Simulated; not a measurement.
System: Al₃GaN₄, space group Pm (No. 6).

Structure:
```yaml
crystal:
  lattice:
    - [5.03808, 0.00000, 0.00006]
    - [0.00000, 3.12495, 0.00000]
    - [-0.00329, 0.00000, 5.41039]
  atoms:
    - { symbol: Al, position: [0.50022, 0.50000, 0.16726] }
    - { symbol: Al, position: [0.00067, 0.50000, 0.83490] }
    - { symbol: Al, position: [0.00100, 0.00000, 0.33164] }
    - { symbol: Ga, position: [0.49949, 0.00000, 0.66620] }
    - { symbol: N, position: [0.11071, 0.00000, 0.66632] }
    - { symbol: N, position: [0.12268, 0.50000, 0.16713] }
    - { symbol: N, position: [0.62541, 0.50000, 0.84068] }
    - { symbol: N, position: [0.62341, 0.00000, 0.32586] }
```

Method: homogeneous strain of a crystal along one Voigt pattern with engineering shear, fractional coordinates fixed, by plane-wave density functional theory with PAW datasets, free energies less that of the undisturbed cell; scalar-relativistic. Level: r2SCAN, no spin polarisation.

- wave cutoff: 500 eV
- k mesh: 6×8×4
- occupations: Gaussian
- smearing width: 0.05 eV
- k shift: (0, 0, 0) (mesh steps)
- start: relaxed
- strain pattern: (0, 1, 0, 0, 0, 0) (xx yy zz yz xz xy with engineering shear)

What does the calculation give for the energy change and tensile stress summed over the strain pattern against strain? The strain takes the values −0.1000, −0.0750, −0.0500, −0.0250, 0.0000, 0.0250, 0.0500, 0.0750, 0.0875, 0.1000.

The energy rises on both sides of the starting structure, which is therefore the lowest of these points. The energy change is 196 meV/atom at strain −0.1000 and 122 meV/atom at 0.1000; the lowest computed point is at strain 0.0000 (0 meV/atom). The tensile stress summed over the strain pattern rises from −66.4 GPa at strain −0.1000 to 32.6 GPa at 0.1000, and changes sign near 0.000. The slope of stress against strain at the start, which at zero pressure is the clamped-ion constant C22, is 464 GPa.

| strain | energy change (meV/atom) | tensile stress summed over the strain pattern (GPa) |
| --- | --- | --- |
| −0.1000 | 196 | −66.4 |
| −0.0750 | 104 | −45.5 |
| −0.0500 | 43 | −27.7 |
| −0.0250 | 10 | −12.7 |
| 0.0000 | 0 | 0.0 |
| 0.0250 | 9 | 10.6 |
| 0.0500 | 34 | 19.4 |
| 0.0750 | 73 | 26.7 |
| 0.0875 | 96 | 29.8 |
| 0.1000 | 122 | 32.6 |

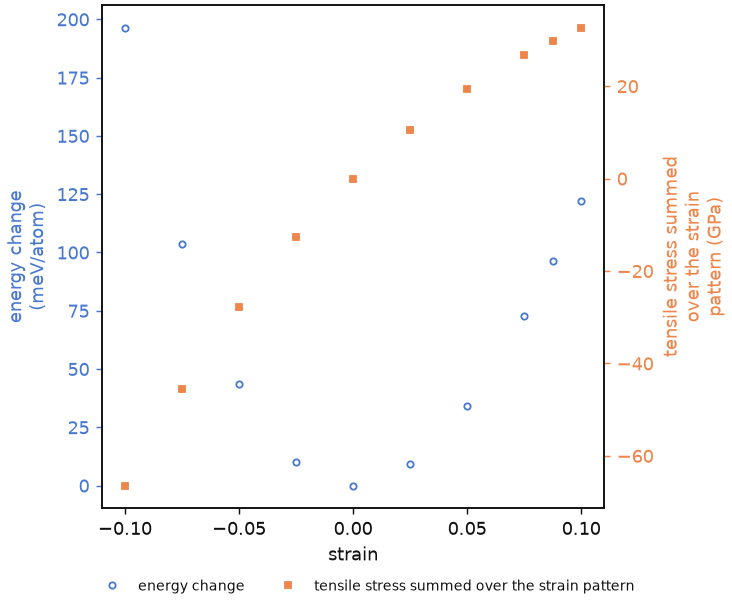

Cost: 10 of the runs behind this (r2SCAN single point; inputs of 8 atoms) needed 5.9 to 16 s of wall time each (median 6.7 s), on 2 threads of AMD EPYC 9R45 (Zen 5) or Arm Neoverse V2. Launch command: `dft run input.yaml --threads 2 --pin off --max-ram 5120MiB --backend cpu --events-out ev --progress --plain --runs-dir out`. The hosts were shared with other jobs. The program was a development build.
